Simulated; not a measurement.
## Electronic structure of CeAl$_{17}$N$_{18}$ (cell with a defect) in real space

```
CELL_PARAMETERS angstrom
4.69531 -2.71084 -5.01802
-4.69531 -2.71084 -5.01802
0.00000 5.42167 -5.01802
ATOMIC_POSITIONS crystal
Ce 0.27458 0.27458 0.94125
Al 0.93923 0.28214 0.28064
Al 0.61397 0.93923 0.94880
Al 0.61397 0.28214 0.60590
Al 0.28214 0.93923 0.28064
Al 0.93923 0.61397 0.94880
Al 0.94882 0.94882 0.61549
Al 0.61275 0.61275 0.27942
Al 0.28214 0.61397 0.60590
Al 0.87601 0.21774 0.88440
Al 0.56395 0.22103 0.23062
Al 0.21774 0.87601 0.88440
Al 0.21774 0.21774 0.54267
Al 0.89075 0.89075 0.22373
Al 0.56395 0.56395 0.88769
Al 0.55706 0.89075 0.55741
Al 0.22103 0.56395 0.23062
Al 0.89075 0.55706 0.55741
N 0.12151 0.12151 0.78817
N 0.82296 0.15321 0.14840
N 0.48173 0.82296 0.81988
N 0.48173 0.15321 0.48962
N 0.15321 0.82296 0.14840
N 0.82296 0.48173 0.81988
N 0.81905 0.81905 0.48571
N 0.48301 0.48301 0.14967
N 0.15321 0.48173 0.48962
N 0.07055 0.45608 0.12275
N 0.76259 0.42968 0.42926
N 0.45608 0.07055 0.12275
N 0.45608 0.45608 0.73722
N 0.09364 0.09364 0.41666
N 0.76259 0.76259 0.09634
N 0.74999 0.09364 0.76030
N 0.42968 0.76259 0.42926
N 0.09364 0.74999 0.76030
```

The SCF solution may not be the lowest one; Hubbard U of 5 eV on Ce f only; spin-polarised.

Computed with an electronic-structure code, DFT PBE+U, scalar-relativistic, plane waves, PAW.

In a PAW calculation such maps are meaningful between the atoms, not at the nuclei.

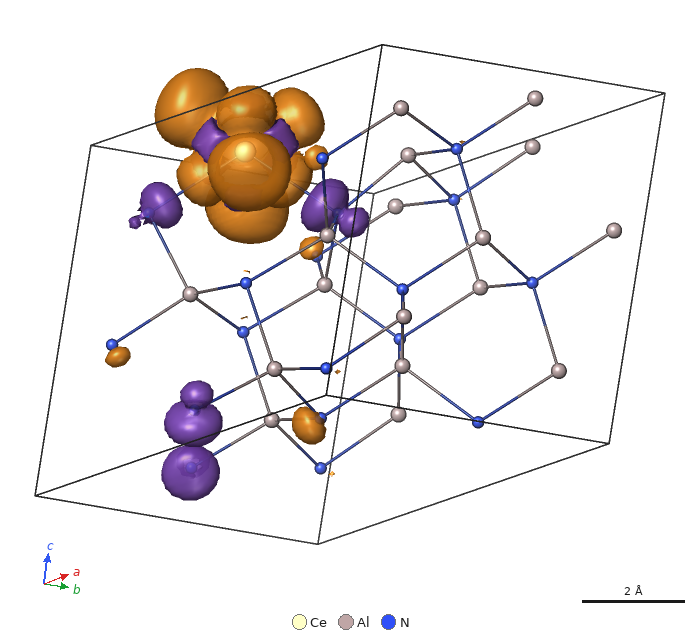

Figure 1. Isosurfaces of the magnetisation density (up minus down) at +0.005 (orange) and −0.005 e/Å³ (purple), seen at an oblique angle. Sticks mark near contacts.

Q: Which atoms carry the moments, and with what signs?

A: The spin density sits on Ce: +0.9 μB in one cell of 36 atoms: a single local moment. The cell of the calculation (36 atoms) carries 1.0 μB of net spin moment.

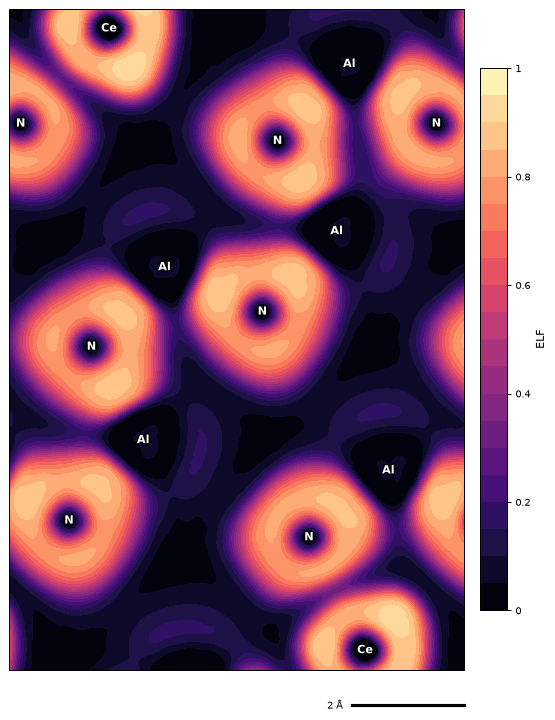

Figure 2. ELF on the (011̄) plane of the calculation cell.

Q: What does the map show?

A: The section cuts through Ce, Al and N sites. Al–N (1.87 Å): the ELF peaks at about 0.90 in the valence shell of N, 0.7 Å from its nucleus, and is about 0.85 at the midpoint. Ce–N (2.24 Å): the ELF peaks at about 0.80 in the valence shell of N, 0.6 Å from its nucleus, and drops to about 0.35 between the two atoms. Al–N (1.92 Å): the ELF peaks at about 0.90 between the atoms (a shared but strongly polarised pair). Al–N (1.95 Å): the ELF peaks at about 0.90 between the atoms. Ce–N (2.30 Å): the ELF peaks at about 0.80 in the valence shell of N, 0.6 Å from its nucleus, and drops to about 0.30 between the two atoms: no shared electron pair shows on this line. The features right at Ce lie inside the PAW spheres, where the map follows smoothed inner orbitals and isn't to be read closely.

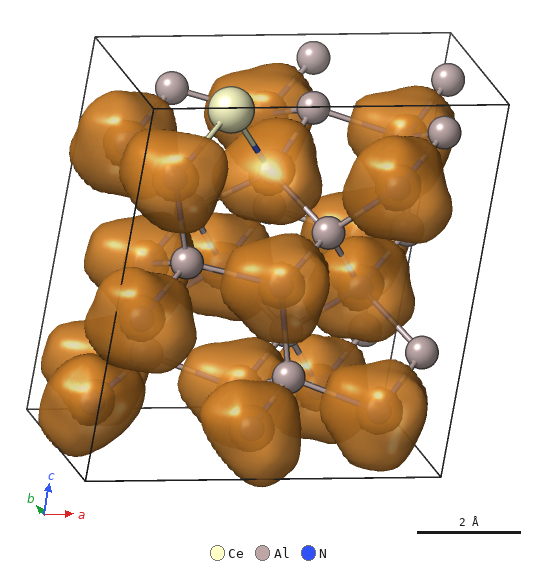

Figure 3. Isosurface of the electron localisation function at 0.7 (orange), seen at an oblique angle. Only the valence region is drawn (cores and ρ < 0.01 e/Å³ removed). Sticks mark near contacts.

Q: What do the ELF domains correspond to?

A: The surface consists of 18 regions on N in which the atom's valence shell and bonds are merged, counted in one cell of 36 atoms. Regions shared between cells count once. Along the contacts the grid gives the following. Al–N (1.85 Å): the ELF peaks at about 0.90 in the valence shell of N, 0.8 Å from its nucleus, and is about 0.85 at the midpoint.

Timing: the PBE+U relaxation behind this (36 atoms in its input) took 45 s (wall time) on 8 threads of Arm Neoverse V1, with a peak memory of 1.2 GiB. The command was `dft run input.yaml --threads 8 --pin off --max-ram 16384MiB --backend cpu --events-out ev --progress --plain --runs-dir out`. The host was shared, so the time is rough. The program was a development build.
